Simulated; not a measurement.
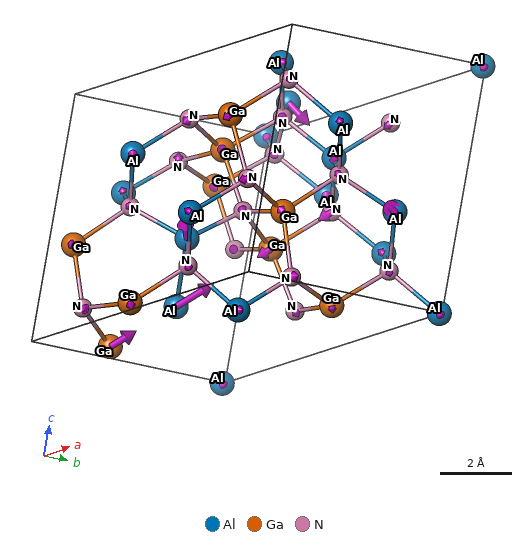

This is a relaxation of a defect cell of composition Al₁₀Ga₉N₁₇ (cell charge −1) (coarse preliminary run). The starting structure is drawn; purple arrows show the displacements, 20 times their true length.

The picture is a ball-and-stick view of the cell of the calculation, seen from a free direction.

Case: Al on a N site (c), charge -1, atoms relaxed at the host's cell.

Computed with an electronic-structure code, DFT PBE, scalar-relativistic, plane waves, PAW. (plane-wave cutoff 420 eV; k-point mesh 1 × 1 × 1; occupations gaussian; smearing width 0.01 eV; collinear spin; atoms relaxed in a fixed cell; force threshold 0.025 eV/Å; at most 45 steps)

What happened in the run?

Answer. Over 4 geometry steps the energy falls by 45.5 meV per cell of the calculation. The largest force component goes from 0.48 to 0.015 eV/Å. An Al atom moves most: 0.065 Å along [1 1 1]. Largest moves by element: Al 0.065 Å, Ga 0.046 Å, N 0.025 Å. The cell stays as it was. Among the contacts that change: Al–Al 2.317 → 2.336 Å, Al–Ga 2.238 → 2.257 Å, Al–N 1.927 → 1.918 Å, Ga–N 1.991 → 1.999 Å. Bond angles that change, for instance: Al–Al–N 106.7° → 103.8°.

Limits of the set-up: the periodic images lie only 7.5 Å apart, so the values are limited by the cell's size; the cell is charged, on a uniform background, and energies carry no finite-size correction.

Timing: the PBE relaxation behind this (36 atoms in its input) needed 15 s of wall time on 4 threads of virtual AMD Turin (Zen 5), with a peak memory of 0.76 GiB. The command was `dft run input.yaml --threads 4 --pin off --max-ram 10240MiB --backend cpu --events-out ev --progress --plain --runs-dir out`. The machine was shared, so the time is rough. The program was a development build.
